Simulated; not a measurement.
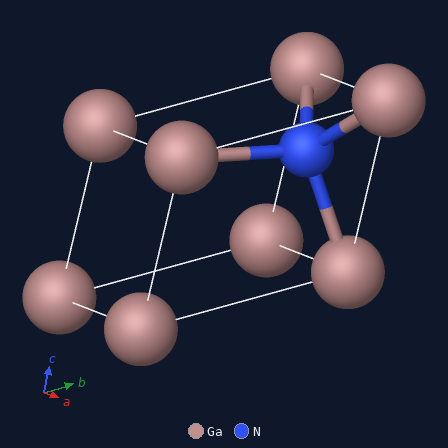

System: GaN, space group F-43m (No. 216). The picture shows the cell.

The given structure:
```yaml
crystal:
  lattice:
    - [0.00000, 2.25350, 2.25350]
    - [2.25350, 0.00000, 2.25350]
    - [2.25350, 2.25350, 0.00000]
  atoms:
    - { symbol: Ga, position: [0.00000, 0.00000, 0.00000] }
    - { symbol: N, position: [0.75000, 0.75000, 0.75000] }
```

Method: homogeneous strain of a crystal along one Voigt pattern with engineering shear, fractional coordinates fixed, by plane-wave density functional theory with PAW datasets, free energies less that of the undisturbed cell; scalar-relativistic. Level: r2SCAN, no spin polarisation.

```csv
setting,value
wave cutoff,500 eV
k mesh,10×10×10
occupations,Gaussian
smearing width,0.05 eV
k shift,"(0, 0, 0) (mesh steps)"
start,as given
strain pattern,"(0, 0, 1, 0, 0, 0) (xx yy zz yz xz xy with engineering shear)"
```

Predict the energy change against strain. The strain takes the values −0.060, −0.045, −0.030, 0.000, 0.015, 0.045, 0.060.

The energy rises on both sides of the starting structure, which is therefore the lowest of these points. The energy change is 32.02 meV/atom at strain −0.060 and 39.81 meV/atom at 0.060; the lowest computed point is at strain 0.000 (0.00 meV/atom), in a single well. The slope of stress against strain at the start, which at zero pressure is the clamped-ion constant C33, is 280 GPa.

```json
{"strain": "-0.060", "energy change (meV/atom)": "32.02"}
{"strain": "-0.045", "energy change (meV/atom)": "16.91"}
{"strain": "-0.030", "energy change (meV/atom)": "6.60"}
{"strain": "0.000", "energy change (meV/atom)": "0.00"}
{"strain": "0.015", "energy change (meV/atom)": "3.49"}
{"strain": "0.045", "energy change (meV/atom)": "23.51"}
{"strain": "0.060", "energy change (meV/atom)": "39.81"}
```

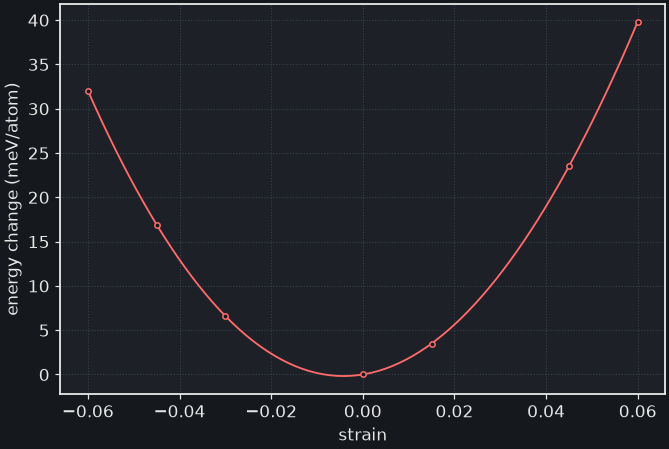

Keep in mind: reference crystal is not relaxed.

Cost: 7 of the runs behind this (r2SCAN single point; inputs of 2 atoms) took 3.3 to 4.2 s of wall time each (median 3.5 s), on one thread of Intel Xeon Platinum 8488C (Sapphire Rapids), where recorded. Some hosts were shared with other jobs. The program was a development build.
